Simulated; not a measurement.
**AlN: density, localisation and related maps**

```xyz
8
Lattice="-3.2759 0.0000 0.0000 0.0000 -5.6740 0.0000 3.2759 0.0000 4.1007" Properties=species:S:1:pos:R:3 pbc="T T T"
Al    1.4509   -0.9457    3.0357
Al    0.1870   -3.7827    3.1153
Al   -0.1870   -1.8913    0.9854
Al   -1.4509   -4.7283    1.0650
N    -1.8199   -0.9457    1.0221
N     0.1820   -3.7827    1.0283
N    -0.1820   -1.8913    3.0724
N     1.8199   -4.7283    3.0786
```

Space group P2₁/c; a point of a scan over the structure, not its minimum; a cell that goes back to a database of computed crystals (as listed there, or changed since), not necessarily the ambient phase; not relaxed (largest force 0.7 eV/Å); PAW files of the earlier set (soft_1).

Theory: DFT LDA, scalar-relativistic, plane waves, PAW.

The density is the valence pseudo-density of a PAW calculation; it isn't the true density close to the nuclei.

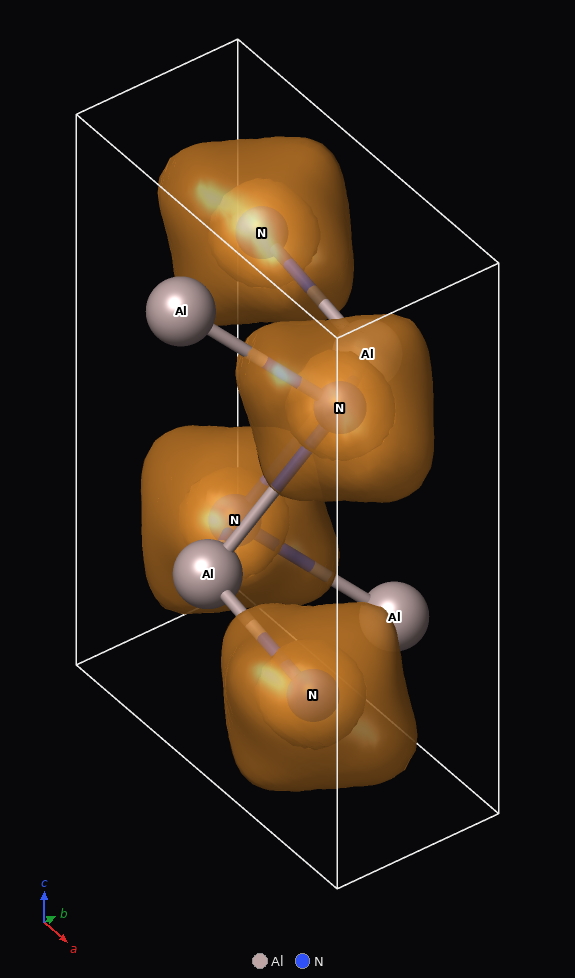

Figure 1. Isosurface of the ELF at 0.75 (orange), seen slightly off an axis. Core shells and regions of very low density are left out. Sticks mark near contacts.

Describe the localisation domains.

Answer. The ELF exceeds this value in four regions on N in which the atom's valence shell and bonds are merged, counted in one cell of 8 atoms. Any copies at cell faces, edges or corners count once.


Al–N (1.89 Å): the ELF peaks at about 0.85 in the valence shell of N, 0.8 Å from its nucleus, and is about 0.85 at the midpoint. Al–N (1.93 Å): the ELF peaks at about 0.85 in the valence shell of N, 0.8 Å from its nucleus, and is about 0.85 at the midpoint.

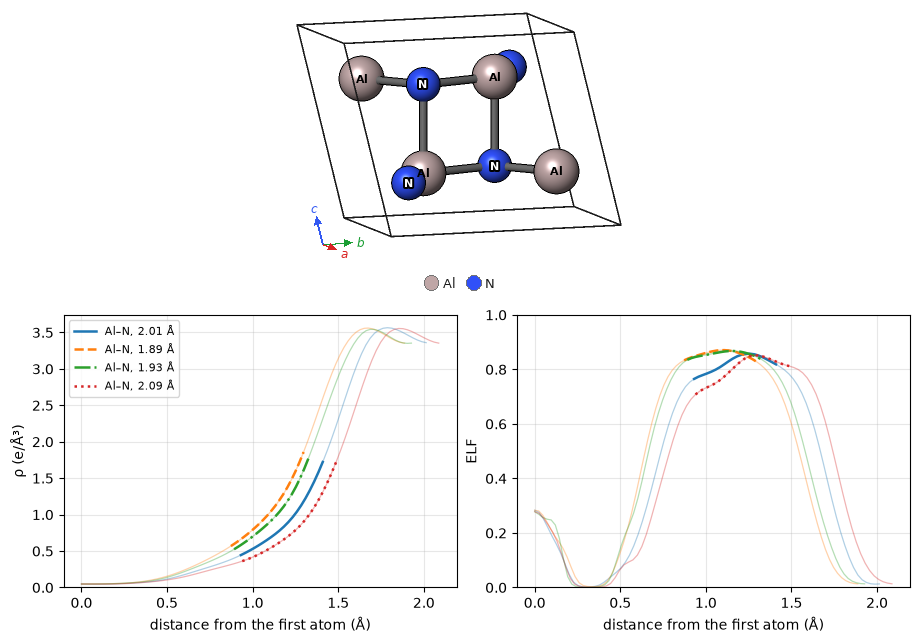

Figure 2. Valence pseudo-density and electron localisation function along straight lines between neighbouring atoms. Thin, pale parts lie inside the atomic spheres. The structure is drawn too.

Compare the contacts.

Answer. Al–N (2.01 Å): ρ at the midpoint is about 0.54 e/Å³; the ELF peaks at about 0.85 in the valence shell of N, 0.8 Å from its nucleus, and is about 0.80 at the midpoint.
Al–N (1.89 Å): ρ at the midpoint is about 0.68 e/Å³; the ELF peaks at about 0.85 in the valence shell of N, 0.8 Å from its nucleus, and is about 0.85 at the midpoint.
Al–N (1.93 Å): the density is about 0.64 e/Å³ at the midpoint; the ELF peaks at about 0.85 in the valence shell of N, 0.8 Å from its nucleus, and is about 0.85 at the midpoint.
Al–N (2.09 Å): ρ is about 0.46 e/Å³ halfway; the ELF peaks at about 0.85 in the valence shell of N, 0.8 Å from its nucleus, and is about 0.75 at the midpoint.

Metal or insulator at this level of theory?

Answer. It is gapped, with a Kohn–Sham gap of 3.5 eV on the k-point mesh, an upper bound to the gap of this method.

Timing: the LDA single point behind this (8 atoms in its input) took 16 s on 2 threads of Arm Neoverse N1, with a peak memory of 0.42 GiB. The command was `dft run input.yaml --threads 2 --pin off --max-ram 4096MiB --backend cpu --events-out ev --progress --plain --runs-dir out`. The host was shared with other jobs. The program was a development build.
